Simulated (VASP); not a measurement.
## Energy of NbAl3 along an even scaling of the cell

System: NbAl3 (I4/mmm, 4 atoms in the cell).
Method: Kohn-Sham DFT of a periodic cell, PBE, VASP PAW PBE potentials, recommended, no spin polarisation (VASP 6.6.1).

The 7 runs differ only in the geometry, by an even scaling of the cell at fixed fractional positions. The structure derives from a Materials Project entry.

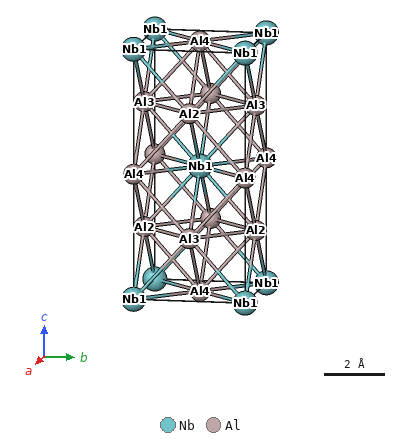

Figure 1. The structure of run 4 (ball-and-stick view of the cell 2 times as large as that of the calculation, set on its symmetry axes, seen slightly off an axis; atoms are numbered from 1 in the order of the input).

**INCAR of run 4**
```
PREC = Accurate
ENCUT = 520
EDIFF = 1E-7
ISMEAR = -1
SIGMA = 0.05
LREAL = F
LASPH = T
NELM = 100
ALGO = Normal
ISIF = 2
LWAVE = F
LCHARG = T
GGA = PE
LELF = T
LVHAR = T
NBANDS = 19
```

**KPOINTS of run 4**
```
Automatic mesh
0
Gamma
  10 10 10
```

**POSCAR of run 4**
```
NbAl3
1.0
   -1.9169829227      1.9169829227      4.2924503537
    1.9169829227     -1.9169829227      4.2924503537
    1.9169829227      1.9169829227     -4.2924503537
Nb Al
1 3
Direct
    0.0000000000      0.0000000000      0.0000000000
    0.2500000000      0.7500000000      0.5000000000
    0.7500000000      0.2500000000      0.5000000000
    0.5000000000      0.5000000000      0.0000000000
```

Command:
```bash
cat potpaw_PBE.64/Nb_sv/POTCAR potpaw_PBE.64/Al/POTCAR > POTCAR
mpirun -np 1 vasp_std > vasp.out
```

Run 6 has the same physical settings and fractional positions; its lattice vectors (Å) are:
```
  -1.942209    1.942209    4.348936
   1.942209   -1.942209    4.348936
   1.942209    1.942209   -4.348936
```

**Results, with one run withheld**

```tsv
run	volume per atom (Å³)	free energy per atom, from the lowest run given (meV)	pressure (GPa)
1	14.828	38.70	11.26
2	15.143	19.92	7.80
3	15.459	7.61	4.68
4	15.774	1.16	1.85
5	16.089	0.00	−0.70
6	16.405	?	?
7	16.720	11.60	−5.10
```

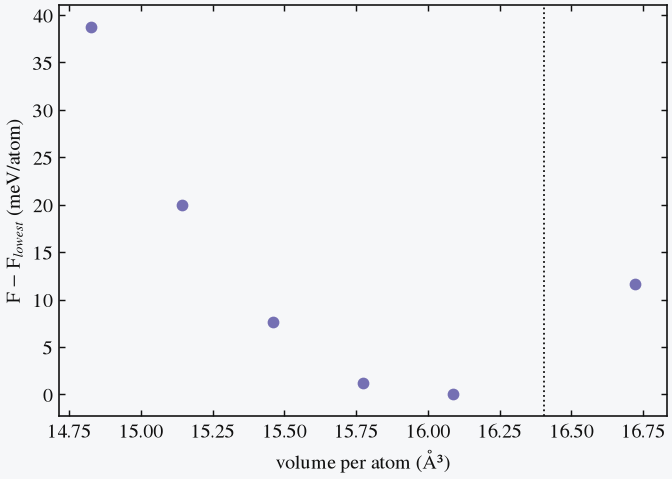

Figure 2. Free energy per atom of the runs given; the dotted line marks run 6.

Estimate the energy of run 6 from the others.

A cubic polynomial in V^(−2/3) (the Birch–Murnaghan form), fitted to the 6 runs given, misses them by at most 0.01 meV per atom. With x = V^(−2/3) − 0.15984 Å⁻², it reads F = 3.0639 + 2729.9 x + 5.7555e+05 x² + 1.5876e+05 x³ (meV per atom). At run 6 it gives 3.64 meV per atom, and the run itself gives 3.63. The slope of the fit gives a pressure −dF/dV of −2.98 GPa there, and the run prints −3.01 GPa. The fit has its minimum at 16.004 Å³ per atom, where V d²F/dV² gives 127 GPa. Cell shape and fractional positions are held, so this is the stiffness under even scaling; the relaxed bulk modulus wasn't computed.

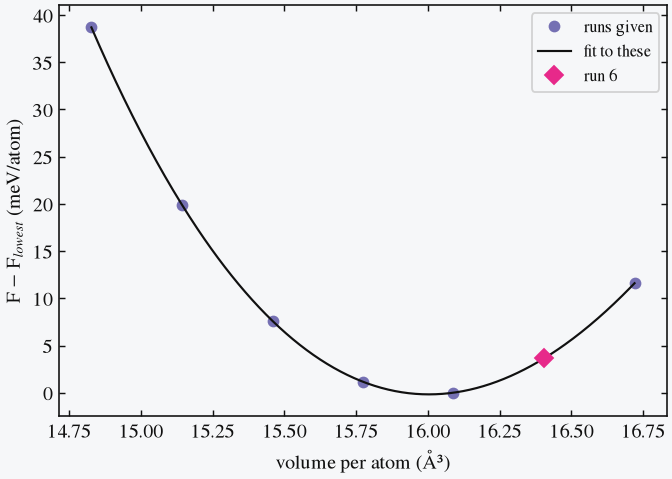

Figure 3. The fit and the withheld run.

**OSZICAR and lines of OUTCAR (run 6)**
```
N       E                     dE             d eps       ncg     rms          rms(c)
DAV:   1     0.121734686416E+03    0.12173E+03   -0.10264E+04  3876   0.105E+03
DAV:   2    -0.170011632850E+02   -0.13874E+03   -0.13487E+03  5182   0.306E+02
DAV:   3    -0.237292206846E+02   -0.67281E+01   -0.66372E+01  6645   0.522E+01
DAV:   4    -0.239098859552E+02   -0.18067E+00   -0.18023E+00  5144   0.821E+00
DAV:   5    -0.239182146346E+02   -0.83287E-02   -0.83244E-02  6386   0.186E+00    0.769E+00
DAV:   6    -0.232560137622E+02    0.66220E+00   -0.42129E+00  6028   0.134E+01    0.267E+00
DAV:   7    -0.231631608021E+02    0.92853E-01   -0.48842E-01  5445   0.417E+00    0.175E+00
DAV:   8    -0.231351852320E+02    0.27976E-01   -0.54202E-02  5750   0.201E+00    0.359E-01
DAV:   9    -0.231348606377E+02    0.32459E-03   -0.44776E-03  5763   0.460E-01    0.195E-01
DAV:  10    -0.231348300369E+02    0.30601E-04   -0.42232E-04  5633   0.184E-01    0.396E-02
DAV:  11    -0.231348292228E+02    0.81415E-06   -0.26319E-05  5948   0.503E-02    0.153E-02
DAV:  12    -0.231348287918E+02    0.43100E-06   -0.61316E-06  5737   0.145E-02    0.418E-03
DAV:  13    -0.231348284110E+02    0.38080E-06   -0.37960E-07  4415   0.501E-03    0.173E-03
DAV:  14    -0.231348283406E+02    0.70326E-07   -0.25462E-08  2685   0.161E-03
   1 F= -.23134828E+02 E0= -.23132483E+02  d E =-.469041E-02
[... from OUTCAR:]
  free energy    TOTEN  =       -23.13482834 eV
  energy without entropy =      -23.13013793  energy(sigma->0) =      -23.13248313
 E-fermi :   9.1238     XC(G=0): -10.9250     alpha+bet :-16.5081
  free  energy   TOTEN  =       -23.1348283406 eV
  energy  without entropy=      -23.1301379278  energy(sigma->0) =      -23.13248313
```

Wall-clock times with 4 atoms in the input: PBE equation of state (6 runs), 2.6 to 5.4 min each; PBE single point, 2.9 min. They ran on one MPI rank of Intel Xeon Platinum 8488C (Sapphire Rapids). Each time covers all that its run computed. The hosts were shared with other jobs.
